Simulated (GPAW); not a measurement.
# ZnGeAs2 (I-42d) in GPAW: single point with PBEsol

Aim: the single point of ZnGeAs2 with PBEsol.

All numbers are computed with GPAW 26.7.0; they aren't measurements. Logs are shortened: lines on timing, memory, paths and dates and some standing lists are left out, and cuts for length are marked. The log counts tension as positive stress, the text compression.

**What was measured.**

From a printed reference work, textbook, for a bulk crystal of ZnGeAs2 at 300 K: band gap 1.15 eV.

The results are compared with them further down.

### 1 The structure

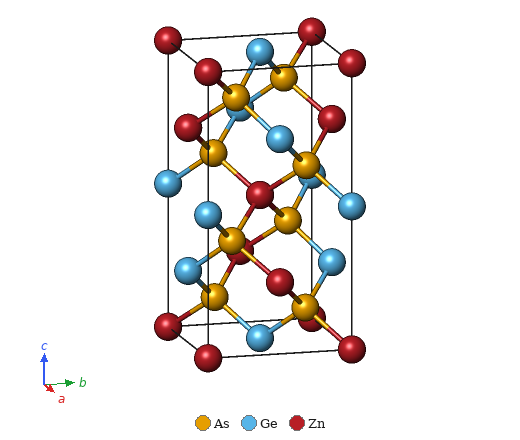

The structure, seen slightly off an axis (arsenic amber, germanium blue, zinc red).

### 2 Single point, PBEsol

Contents of run.py:

```python
from ase import Atoms
from ase.dft.bandgap import bandgap
from ase.io import write
from ase.units import GPa
from gpaw import GPAW, PW, setup_paths

setup_paths.insert(0, '.')

atoms = Atoms(['As', 'As', 'As', 'As', 'Ge', 'Ge', 'Zn', 'Zn'],
              cell=[[-2.835, 2.835, 5.575],
                    [2.835, -2.835, 5.575],
                    [2.835, 2.835, -5.575]],
              scaled_positions=[[0.139, 0.625, 0.014],
                                [0.875, 0.861, 0.486],
                                [0.611, 0.125, 0.986],
                                [0.375, 0.389, 0.514],
                                [0.25, 0.75, 0.5],
                                [0.5, 0.5, 0.0],
                                [0.75, 0.25, 0.5],
                                [0.0, 0.0, 0.0]],
              pbc=True)

calc = GPAW(mode=PW(450),
            xc='PBEsol',
            kpts={'size': (5, 5, 5), 'gamma': True},
            occupations={'name': 'fermi-dirac', 'width': 0.05},
            nbands=45,
            maxiter=120,
            txt='gpaw.txt')
atoms.calc = calc
energy = atoms.get_potential_energy()
forces = atoms.get_forces()
stress = atoms.get_stress()
calc.write('gs.gpw')
write('result.traj', atoms)
print(f'Energy: {energy:.6f} eV')
print('Forces (eV/A):')
print(forces.round(4))
print('Stress (GPa):', (stress / GPa).round(3))
print('Fermi level:', round(calc.get_fermi_level(), 4), 'eV')
print(f'Gap: {bandgap(calc)[0]:.4f} eV, direct: {bandgap(calc, direct=True)[0]:.4f} eV')
```

Potentials or basis: PAW data sets generated in the run's folder for this functional, pw.

Launch:

```console
$ gpaw-setup -f PBEsol As Ge Zn
$ OMP_NUM_THREADS=1 python run.py
```

gpaw.txt:

```text
__  _  _
 | _ |_)|_||  |
 |__||  | ||/\| - 26.7.0

Input parameters:
  mode=PW(ecut=450.00000000000006),
  kpts=MonkhorstPack(size=(5, 5, 5), gamma=True),
  maxiter=120,
  nbands=45,
  occupations=Occupations(name='fermi-dirac', width=0.05),
  xc=XC(name='PBEsol')

Diagonalizing LCAO Hamiltonian
Converting LCAO to pw mode

            As

        Ge

          Zn
           As  Ge
             As

              As
        Zn

Atoms  # Å, Bohr magnetons
|   | symbol |        x |         y |         z |    initial magnetic moments |
|---|--------|----------|-----------|-----------|-----------------------------|
| 0 |     As | 1.417500 | -1.338120 |  4.181250 | ( 0.0000,  0.0000,  0.0000) |
| 1 |     As | 1.338120 |  1.417500 |  6.968750 | ( 0.0000,  0.0000,  0.0000) |
| 2 |     As | 1.417500 |  4.173120 | -1.393750 | ( 0.0000,  0.0000,  0.0000) |
| 3 |     As | 1.496880 |  1.417500 |  1.393750 | ( 0.0000,  0.0000,  0.0000) |
| 4 |     Ge | 2.835000 |  0.000000 |  2.787500 | ( 0.0000,  0.0000,  0.0000) |
| 5 |     Ge | 0.000000 |  0.000000 |  5.575000 | ( 0.0000,  0.0000,  0.0000) |
| 6 |     Zn | 0.000000 |  2.835000 |  2.787500 | ( 0.0000,  0.0000,  0.0000) |
| 7 |     Zn | 0.000000 |  0.000000 |  0.000000 | ( 0.0000,  0.0000,  0.0000) |

Unit cell  # Å
| periodic |         x |         y |         z |  lengths |     angles |
|----------|-----------|-----------|-----------|----------|------------|
|      yes | -2.835000 |  2.835000 |  5.575000 | 6.866955 | 131.232425 |
|      yes |  2.835000 | -2.835000 |  5.575000 | 6.866955 | 131.232425 |
|      yes |  2.835000 |  2.835000 | -5.575000 | 6.866955 |  71.444064 |

Number of symmetries: 4
Symmetry operations  # r_c * U_cc + t_c -> r_c
|   | kind |            matrix            |
|---|------|------------------------------|
| 0 |  E   |  1, 0, 0,  0, 1, 0,  0, 0, 1 |
| 1 |  C2  |  0, 1, 0,  1, 0, 0, -1,-1,-1 |
| 2 |  S4  |  0, 0, 1, -1,-1,-1,  0, 1, 0 |
| 3 |  S4  | -1,-1,-1,  0, 0, 1,  1, 0, 0 |

BZ-sampling:
  Number of BZ points: 125
  Number of IBZ points: 21

  Monkhorst-Pack size: [5, 5, 5]
  Monkhorst-Pack shift: [0, 0, 0]

K-points  # in reciprocal-cell coordinates
|     |                                coordinates |     weight |
|-----|--------------------------------------------|------------|
|   0 | (  0.00000000,   0.00000000,   0.00000000) | 0.00800000 |
|   1 | (  0.20000000,  -0.20000000,   0.00000000) | 0.03200000 |
|   2 | (  0.20000000,  -0.20000000,   0.20000000) | 0.03200000 |
|   3 | (  0.20000000,   0.00000000,   0.00000000) | 0.06400000 |
|   4 | (  0.20000000,   0.20000000,  -0.20000000) | 0.01600000 |
|   5 | (  0.40000000,  -0.40000000,  -0.20000000) | 0.03200000 |
|   6 | (  0.40000000,  -0.40000000,   0.00000000) | 0.03200000 |
|   7 | (  0.40000000,  -0.40000000,   0.20000000) | 0.03200000 |
|   8 | (  0.40000000,  -0.40000000,   0.40000000) | 0.03200000 |
|   9 | (  0.40000000,  -0.20000000,  -0.20000000) | 0.06400000 |
| ... |                                            |            |
|  20 | (  0.40000000,   0.40000000,   0.40000000) | 0.06400000 |

Plane wave coefficients: 3895
Cutoff: 450.00000000000006 eV

Spin-components: 1 (collinear spins)
Bands:           45
Projectors:      42
Spin-degeneracy: 2
Datatype:        complex128

Parallelization:
  kpt:    1
  domain: 1
  band:   1

Density:
  Valence electrons: 52.0
  Components: 1
  Grid points: [35 35 35]
  Charge: 0.0  # |e|

Potential:
  Grid points: [35 35 35]

species:
  As:
    name:    Arsenic
    Z:       33.0
    valence: 5
    core:    28
    charge:  0.0  # [|e|]
    compensation charges:
      type: gauss
      rc: 0.33  # [Å]
      lmax: 2
    cutoffs:
      filter: 1.87  # [Å]
      core: 2.96  # [Å]
    projectors
    | kind |    occ | energy [eV] | rcut [Å] |
    |------|--------|-------------|----------|
    |   4s |  2.000 |     -14.495 |    1.058 |
    |   4p |  3.000 |      -5.197 |    1.058 |
    |    s |        |      12.716 |    1.058 |
    |    p |        |      22.014 |    1.058 |
    |    d |        |       0.000 |    1.058 |

    Using partial waves for As as LCAO basis

  Ge:
    name:    Germanium
    Z:       32.0
    valence: 4
    core:    28
    charge:  0.0  # [|e|]
    compensation charges:
      type: gauss
      rc: 0.32  # [Å]
      lmax: 2
    cutoffs:
      filter: 1.77  # [Å]
      core: 3.42  # [Å]
    projectors
    | kind |    occ | energy [eV] | rcut [Å] |
    |------|--------|-------------|----------|
    |   4s |  2.000 |     -11.738 |    1.005 |
    |   4p |  2.000 |      -3.898 |    1.005 |
    |    s |        |      15.473 |    1.005 |
    |    p |        |      23.314 |    1.005 |
    |    d |        |       0.000 |    1.005 |

    Using partial waves for Ge as LCAO basis

  Zn:
    name:    Zinc
    Z:       30.0
    valence: 12
    core:    18
    charge:  0.0  # [|e|]
    compensation charges:
      type: gauss
      rc: 0.37  # [Å]
      lmax: 2
    cutoffs:
      filter: 2.14  # [Å]
      core: 2.28  # [Å]
    projectors
    | kind |    occ | energy [eV] | rcut [Å] |
    |------|--------|-------------|----------|
    |   4s |  2.000 |      -5.996 |    1.286 |
    |   4p |  0.000 |      -1.076 |    1.270 |
    |   3d | 10.000 |     -10.170 |    1.180 |
    |    s |        |      21.215 |    1.286 |
    |    p |        |      26.135 |    1.270 |
    |    d |        |      17.041 |    1.180 |

    Using partial waves for Zn as LCAO basis

Reference energy: -457594.783413  # eV

eigensolver:
  PPCG
  Converge bands: occupied
  niter=2

density mixing:
  MSR1-Mixer
  Pratt-step length: 0.05
  Maximum mixing coefficient: 0.75
  Old densities: 10
  SVD Regularization: 0.005
  Good broyden scale: 1.0
  Trust region scale: 1.0
  Backstep threshold: 4.0
  History deletion threshold: 6.0
  Fourier metric: weight=20.0, sigma=0.015

occupation numbers:
  Fermi-Dirac:
    width: 0.0500  # eV

poisson solver:
  ecut: 3600.0000000000005  # eV

xc functional:
  name: PBEsol with 2 nearest neighbor stencil

convergence criteria:
- Maximum [total energy] change in last 3 cyles: 0.0005 eV / valence electron
- Maximum integral of absolute [dens]ity change: 0.0001 electrons / valence electron
- Maximum integral of absolute [eigenst]ate change: 4e-08 eV^2 / valence electron
maximum number of iterations: 120

SCF iterations
|iter     | |      energy | eigst |  dens |
|---------|-|-------------|-------|-------|
|iter:   1| |  -34.990506 | +0.55 |       |
|iter:   2| |  -34.925976 | -1.80 | -1.12 |
|iter:   3| |  -34.479657 | -1.47 | -1.15 |
|iter:   4| |  -34.451258 | -1.61 | -1.76 |
|iter:   5| |  -34.437853 | -3.19 | -2.08 |
|iter:   6| |  -34.438612c| -4.37 | -2.42 |
|iter:   7| |  -34.438581c| -4.73 | -3.15 |
|iter:   8| |  -34.438594c| -5.64 | -3.48 |
|iter:   9| |  -34.438595c| -6.77 | -4.15c|
|iter:  10| |  -34.438595c| -7.61c| -4.64c|

Converged in 10 steps
Energy contributions relative to reference atoms: (reference = -457594.783413)

Energy contributions:
  Kinetic:          71.405739
  Coulomb:         -63.508613
  Zero:             -0.090068
  External:          0.000000
  Xc:              -42.245437
  Entropy:          -0.000430
  Spinorbit:         0.000000
  ----------------------------
  Free energy:     -34.438810
  Extrapolated:    -34.438595

dipole moment: (-15.249303, -14.101733, 7.500745)  # |e|*Ang

Fermi level: 5.155
Eigenvalues  # (at kpt = [0.000, 0.000, 0.000])
| band index |      eig [eV] | occ [0-2] |
|------------|---------------|-----------|
|          0 |        -8.389 |     2.000 |
|        ... |               |           |
|         18 |         0.776 |     2.000 |
|         19 |         1.049 |     2.000 |
|         20 |         1.431 |     2.000 |
|         21 |         2.590 |     2.000 |
|         22 |         2.590 |     2.000 |
|         23 |         4.923 |     1.981 |
[... 8 lines left out ...]
|         32 |         9.425 |     0.000 |
|         33 |         9.697 |     0.000 |
|        ... |               |           |
|         44 |        15.571 |     0.000 |

Gap: 0.295 eV
Transition (v -> c):
  (s=0, k=0, n=25, [0.00, 0.00, 0.00]) -> (s=0, k=0, n=26, [0.00, 0.00, 0.00])
No difference between direct/indirect transitions

Forces  # eV/Ang
|        x |        y |        z |
|----------|----------|----------|
| -0.00003 | -0.91438 | -0.00004 |  # As   0
|  0.91438 | -0.00003 |  0.00004 |  # As   1
|  0.00003 |  0.91438 | -0.00004 |  # As   2
| -0.91438 |  0.00003 |  0.00004 |  # As   3
|  0.00000 |  0.00000 |  0.00000 |  # Ge   4
|  0.00000 |  0.00000 |  0.00000 |  # Ge   5
|  0.00000 |  0.00000 |  0.00000 |  # Zn   6
|  0.00000 |  0.00000 |  0.00000 |  # Zn   7

Stress tensor  # eV/Ang^3
|         x |         y |         z |
|-----------|-----------|-----------|
| -0.004013 |  0.000000 |  0.000000 |
|  0.000000 | -0.004013 |  0.000000 |
|  0.000000 |  0.000000 | -0.002292 |

# Writing to gs.gpw (mode='')
```

Run time: 46 s. Hardware: 1 thread of AMD EPYC 9R45 (Zen 5), shared host; peak memory 0.28 GiB.

Results:

| Quantity | Value |
| --- | --- |
| Free energy | -34.4388 eV |
| Pressure | 0.6 GPa |
| Largest force | 0.914 eV/Å |
| Band gap on the k mesh | 0.30 eV, direct |

Forces on the atoms (eV/Å):
```
As   0.000 -0.914  0.000
As   0.914  0.000  0.000
As   0.000  0.914  0.000
As  -0.914  0.000  0.000
Ge   0.000  0.000  0.000
Ge   0.000  0.000  0.000
Zn   0.000  0.000  0.000
Zn   0.000  0.000  0.000
```

Caveat: the cutoff is short for stress and forces, so pressures can be off by a GPa or more.

### 3 Comparison with measurements

Step 2. Measured gap of ZnGeAs2: 1.15 eV (300 K; a printed reference work, textbook). This calculation gives 0.30 eV (-0.85 eV). Spin-orbit coupling on As, Ge is left out. The value is that of PBEsol, without temperature or zero-point motion. Semilocal functionals fall short of measured gaps as a rule.
